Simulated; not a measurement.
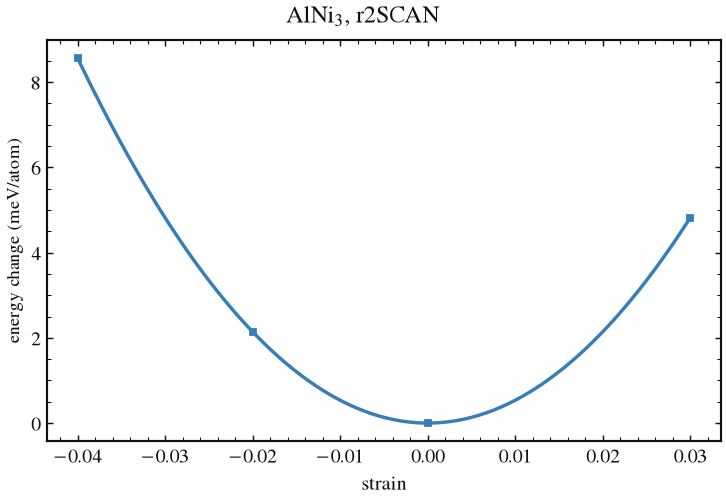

The plot gives the computed energy change against strain for AlNi₃, space group Fm-3m (No. 225).

Starting cell:
```
CELL_PARAMETERS angstrom
0.00000 2.80189 2.80189
2.80189 0.00000 2.80189
2.80189 2.80189 0.00000
ATOMIC_POSITIONS crystal
Al 0.50000 0.50000 0.50000
Ni 0.25000 0.25000 0.25000
Ni 0.00000 0.00000 0.00000
Ni 0.75000 0.75000 0.75000
```

Method: homogeneous strain of a crystal along one Voigt pattern with engineering shear, fractional coordinates fixed, by plane-wave density functional theory with PAW datasets, free energies less that of the undisturbed cell, pressure positive in compression; scalar-relativistic. Level: r2SCAN, no spin polarisation.

| setting | value |
| --- | --- |
| wave cutoff | 500 eV |
| k mesh | 14×14×14 |
| occupations | Gaussian |
| smearing width | 0.15 eV |
| k shift | (0, 0, 0) (mesh steps) |
| start | relaxed |
| strain pattern | (0, 0, 0, 1, 0, 0) (xx yy zz yz xz xy with engineering shear) |

From this curve and the settings, what does the calculation give for the tensile stress summed over the strain pattern and pressure at the same points?

The tensile stress summed over the strain pattern rises from −6.2 GPa at strain −0.04 to 4.7 GPa at 0.03, and changes sign near 0.00. The pressure goes from 0.402 GPa at strain −0.04 to 0.245 GPa at 0.03, not monotonically, with a low of 0.044 GPa at 0.00.

```tsv
strain	tensile stress summed over the strain pattern (GPa)	pressure (GPa)
-0.04	-6.2	0.402
-0.02	-3.1	0.134
0.00	0.0	0.044
0.03	4.7	0.245
```

Note: no spin polarisation, a magnetic state may lie lower.

Timing: 4 of the runs behind this (r2SCAN single point; inputs of 4 atoms) needed 17 to 87 s of wall time each, on one thread of Arm Neoverse V2. Launch command: `dft run input.yaml --threads 1 --pin off --max-ram 2560MiB --backend cpu --events-out ev --progress --plain --runs-dir out`. The hosts were shared, so the times are rough. The program was a development build.
